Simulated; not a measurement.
# Calculations on MoP$_{4}$

Part 1: Relaxation

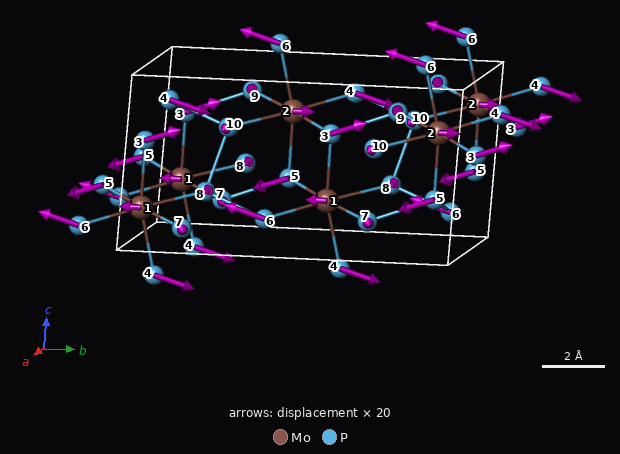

A relaxation of crystalline MoP₄ (set up in C2/c) (coarse preliminary run). The starting structure is drawn; purple arrows show the displacements (the part carried along by the change of the cell is left out), 20 times their true length.

Style: ball-and-stick. Shown: the conventional cell (2 times the calculation's cell), slightly off an axis. Lengths and directions refer to the drawn axes.

The calculation used DFT PBE, scalar-relativistic, plane waves, PAW.

The input:
```yaml
crystal:
  lattice:
    - [2.6565, -5.5695, 0.0]
    - [2.6565, 5.5695, 0.0]
    - [-2.05152, 0.0, 5.44644]
  atoms:
    - { symbol: Mo, position: [0.93759, 0.06241, 0.25] }
    - { symbol: Mo, position: [0.06241, 0.93759, 0.75] }
    - { symbol: P, position: [0.18518, 0.36236, 0.67797] }
    - { symbol: P, position: [0.63764, 0.81482, 0.82203] }
    - { symbol: P, position: [0.81482, 0.63764, 0.32203] }
    - { symbol: P, position: [0.36236, 0.18518, 0.17797] }
    - { symbol: P, position: [0.05273, 0.49503, 0.18996] }
    - { symbol: P, position: [0.50497, 0.94727, 0.31004] }
    - { symbol: P, position: [0.94727, 0.50497, 0.81004] }
    - { symbol: P, position: [0.49503, 0.05273, 0.68996] }
basis:
  ecutwfc: 420
kpoints:
  mp_grid: { grid: [4, 4, 4] }
hamiltonian:
  xc: pbe
scf:
  occupations: { method: gaussian, width: 0.1 }
output:
  forces: true
  stress: true
  eigenvalues: true
relax:
  adjacent_minimum: "off"
  f_tol: 0.05
  max_steps: 80
  cell: { stress_tol: 0.5 }
```

Command:
```bash
dft run input.yaml --threads 2 --pin off --max-ram 5120MiB --backend cpu --events-out ev --progress --plain --runs-dir out
```

**What did the optimiser do to the structure, and how much energy did it gain?**

The largest moves relative to the cell, 0.072 Å, are those of P3, P4, P5 and P6. P3 goes roughly along [1 1 1]. By element the largest moves are P 0.072 Å, Mo 0.037 Å. The volume changes by +1.8 %, with a 5.313 → 5.340 Å (+0.5 %), b 11.139 → 11.207 Å (+0.6 %), c 5.820 → 5.864 Å (+0.8 %), β 110.6° → 110.8°. Some distances before and after: Mo1–P7 2.393 → 2.453 Å, Mo1–P3 2.419 → 2.475 Å, P3–P9 2.299 → 2.247 Å, Mo1–P5 2.356 → 2.398 Å. Bond angles that change, for instance: P3–Mo1–P4 166.2° → 161.6°, P3–Mo1–P5 95.0° → 97.4°, Mo1–P6–Mo2 85.0° → 82.6°. The space group stays C2/c (No. 15). After 3 accepted moves (4 points after the start) the energy has fallen by 0.292 eV per cell of the calculation. The largest force component goes from 1 to 0.025 eV/Å. The pressure goes from 3.64 to 0.10 GPa. The SCF was repeated once at an unchanged geometry on a basis and grid sized afresh for the cell, which shifted the energy by 0.6 meV per cell of the calculation at most. Cost: 8.5 s on 2 threads of AMD EPYC 9R45 96-Core Processor (Zen 5), with other jobs on the host, peak memory 0.61 GiB.

Part 2: Relaxation

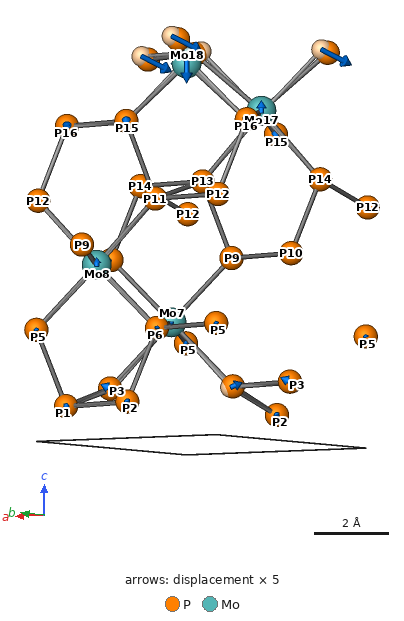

A relaxation of a slab of composition MoP4 (cut from the C2/c phase). The starting structure is drawn faded, the final one solid; blue arrows show the displacements, magnified 5 times.

A ball-and-stick model of the cell of the calculation, outlined in the plane, without the vacuum (origin shifted), seen from a free direction.

Case: (0 1 0) slab, atoms relaxed. The slab is the (0 1 0) face of MoP4.

Computed with DFT PBE, scalar-relativistic, plane waves, PAW.

The input:
```yaml
crystal:
  lattice:
    - [5.3418089665, 0.0, 0.0]
    - [2.0703166497, 5.4821735857, 0.0]
    - [0.0, 0.0, 24.7831419338]
  atoms:
    - { symbol: P, position: [0.7227029246, 0.1894062158, 0.3026250675] }
    - { symbol: P, position: [0.2772970754, 0.3105937842, 0.3026250675] }
    - { symbol: P, position: [0.7772970754, 0.8105937842, 0.3280069411] }
    - { symbol: P, position: [0.2227029246, 0.6894062158, 0.3280069411] }
    - { symbol: P, position: [0.7786449884, 0.3172663727, 0.3857059864] }
    - { symbol: P, position: [0.2213550116, 0.1827336273, 0.3857059864] }
    - { symbol: Mo, position: [0.5, 0.75, 0.4017676388] }
    - { symbol: Mo, position: [0.5, 0.25, 0.455088825] }
    - { symbol: P, position: [0.2213550116, 0.6827336273, 0.4711504774] }
    - { symbol: P, position: [0.7786449884, 0.8172663727, 0.4711504774] }
    - { symbol: P, position: [0.2227029246, 0.1894062158, 0.5288495226] }
    - { symbol: P, position: [0.7772970754, 0.3105937842, 0.5288495226] }
    - { symbol: P, position: [0.2772970754, 0.8105937842, 0.5542313963] }
    - { symbol: P, position: [0.7227029246, 0.6894062158, 0.5542313963] }
    - { symbol: P, position: [0.2786449884, 0.3172663727, 0.6119304415] }
    - { symbol: P, position: [0.7213550116, 0.1827336273, 0.6119304415] }
    - { symbol: Mo, position: [0.0, 0.75, 0.6279920939] }
    - { symbol: Mo, position: [0.0, 0.25, 0.6813132801] }
    - { symbol: P, position: [0.7213550116, 0.6827336273, 0.6973749325] }
    - { symbol: P, position: [0.2786449884, 0.8172663727, 0.6973749325] }
basis:
  ecutwfc: 420
kpoints:
  mp_grid: { grid: [7, 7, 1] }
hamiltonian:
  xc: pbe
scf:
  occupations: { method: gaussian, width: 0.1 }
output:
  forces: true
  eigenvalues: true
  write_density: true
  write_potential: true
  elf: true
  volumetric_format: npy
relax:
  adjacent_minimum: "off"
  f_tol: 0.02
  max_steps: 60
efield:
  axis: 3
  dipole_correction: true
  ramp_width: 0.04
```

Command:
```bash
dft run input.yaml --threads 2 --pin off --max-ram 5120MiB --backend cpu --events-out ev --progress --plain --runs-dir out
```

> Atoms of which element are displaced furthest, and by how much?

Phosphorus: up to 0.21 Å, against 0.14 Å for molybdenum.

> What happened in the run?

The largest moves relative to the layer's centre, 0.21 Å, are those of P19 and P20. P20 goes at 68° to the normal (−c side). Largest moves by element: P 0.21 Å, Mo 0.14 Å. The cell stays as it was. Some distances before and after: P15–Mo18 2.396 → 2.274 Å, Mo18–P19 2.477 → 2.366 Å, P3–P4 2.230 → 2.145 Å, P19–P20 2.213 → 2.142 Å. Among the angles between lasting bonds that change: Mo18–P19–P20 123.0° → 136.2°, P19–Mo17–P20 88.3° → 98.5°, P13–Mo17–P19 177.6° → 170.7°. Over 4 accepted moves (5 points after the start) the energy falls by 0.646 eV per cell of the calculation. The largest force component goes from 2.4 to 0.0068 eV/Å. The line search rejected the trial step at point 3 of the run, counted from 0.

Part 3: A change

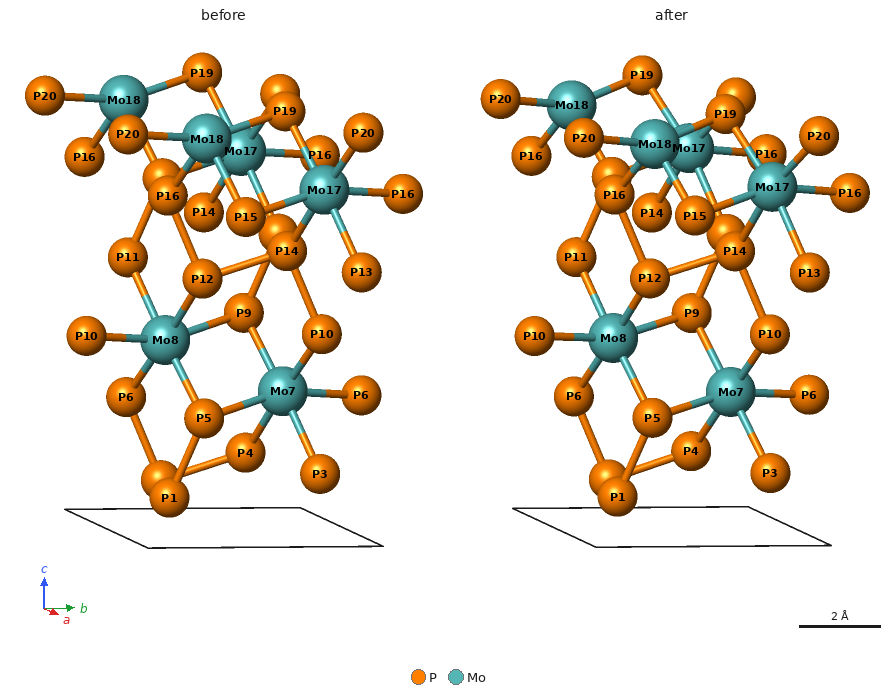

Left: a (0 1 0) slab of MoP₄ as cut from the relaxed bulk. Right: the same structure after one change, at the same scale. A ball-and-stick model of the cell of the calculation, outlined in the plane, without the vacuum, seen slightly off an axis.

All numbers below come from DFT PBE, scalar-relativistic, plane waves, PAW. Settings: plane-wave cutoff 420 eV; occupations gaussian; smearing width 0.1 eV; no spin polarisation. The k-mesh is chosen for each cell (7×7×6, 7×7×1).

The atoms of the slab are relaxed at the bulk's in-plane cell.

What does the change do?

The surface energy (mean of the two faces) falls from 1.39 to 1.21 J/m². The top spacing, between the P2 and Mo planes, goes from 0.40 to 0.46 Å (+15.6 %), the bottom one (P2 to P2) from 0.63 to 0.64 Å (+1.1 %). The lattice vectors keep their values. The largest moves relative to the layer's centre, 0.21 Å, are those of P atoms. Largest moves by element: P 0.21 Å, Mo 0.14 Å. Near-neighbour distances before and after: Mo–P 2.396 → 2.274 to 2.424 Å, Mo–P 2.477 → 2.366 to 2.466 Å, P–P 2.227 → 2.145 to 2.239 Å, P–P 2.213 → 2.142 to 2.263 Å.
